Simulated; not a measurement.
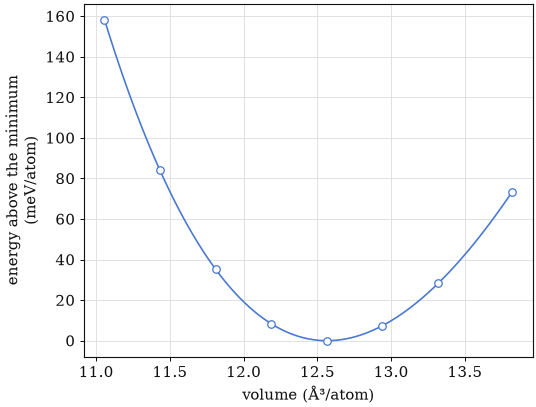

The plot gives the computed energy above the minimum against volume.

Method: third-order Birch-Murnaghan fit to density functional energies at scaled volumes of the given relaxed cell, shape and atoms relaxed at each volume (as far as symmetry leaves them free); energies count from the fitted minimum; plane waves with PAW datasets, Γ-centred k mesh. Level: r2SCAN, no spin polarisation.

For which of these solids was it computed?
A. HfO₂, P4_2/mnm (No. 136)
B. Au, P6_3/mmc (No. 194)
C. Cu, P6_3/mmc (No. 194)

A, HfO₂: energy above the minimum from −0.1 meV/atom to 158.2 meV/atom, V0 12.56 Å³/atom, B0 223 GPa. The others give: Au, energy above the minimum from 0.0 meV/atom to 157.3 meV/atom, V0 17.6 Å³/atom, B0 148 GPa; Cu, energy above the minimum from 0.0 meV/atom to 107.6 meV/atom, V0 11.45 Å³/atom, B0 161 GPa.

Time and hardware: 24 of the runs behind this (inputs of 2 to 6 atoms) needed 12 s to 1.7 min of wall time each (median 38 s), on 1 to 2 threads of various AMD EPYC, Arm Neoverse and Intel Xeon processors. The hosts were shared with other jobs. The program was a development build.
